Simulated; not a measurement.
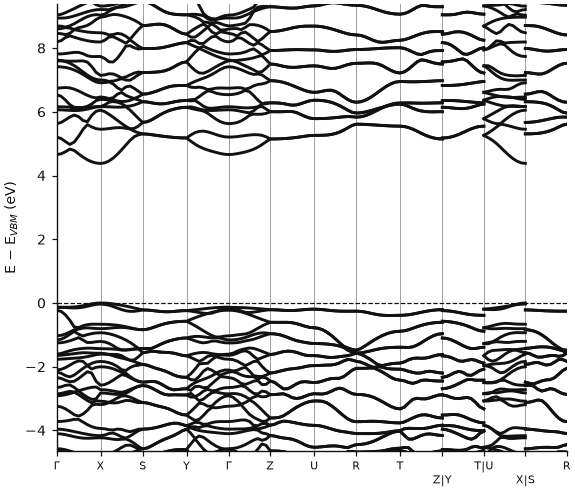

Band structure. Energies are counted from the top of the valence band.

Structure: HfO₂, space group P2_12_12, 12 atoms in the cell; a = 5.08 Å, b = 5.16 Å, c = 4.89 Å, α = 90.00°, β = 90.00°, γ = 90.00°.

Method: r2SCAN, built-in PAW, no spin polarisation, no spin-orbit coupling, 5×5×6 k mesh, 500 eV cutoff.

Read off the fundamental gap and say whether it is direct.

The material is gapped. The gap along this path is 4.38 eV and direct: both edges lie at X.

How many bands meet at the valence-band top?

The top valence level at X is a single band, not degenerate (spin aside). The next level lies only 0.03 eV lower.

How much do the top valence band and the lowest conduction band disperse along the path?

The top valence band spans 0.4 eV and the lowest conduction band 1.2 eV.

Spin-orbit coupling is left out, which matters for Hf. The PAW data sets were made with another functional. LDA, GGA and most meta-GGA functionals understate gaps. The cell is at 4 GPa in this functional. The usual form of HfO2 is monoclinic. In reduced coordinates of the cell that was run, X is (0, 0, 0.5), S is (0.5, 0, 0.5), Y is (0.5, 0, 0), Z is (0, 0.5, 0), U is (0, 0.5, 0.5), R is (0.5, 0.5, 0.5) and T is (0.5, 0.5, 0).

The r2SCAN band structure behind this (12 atoms in its input) needed 71 s (wall time) on 4 threads of Arm Neoverse V2, with a peak memory of 1.7 GiB. The command was `dft run input.yaml --threads 4 --pin off --max-ram 11264MiB --backend cpu --events-out ev --progress --plain --runs-dir out`. The host was shared, and the program was a development build.
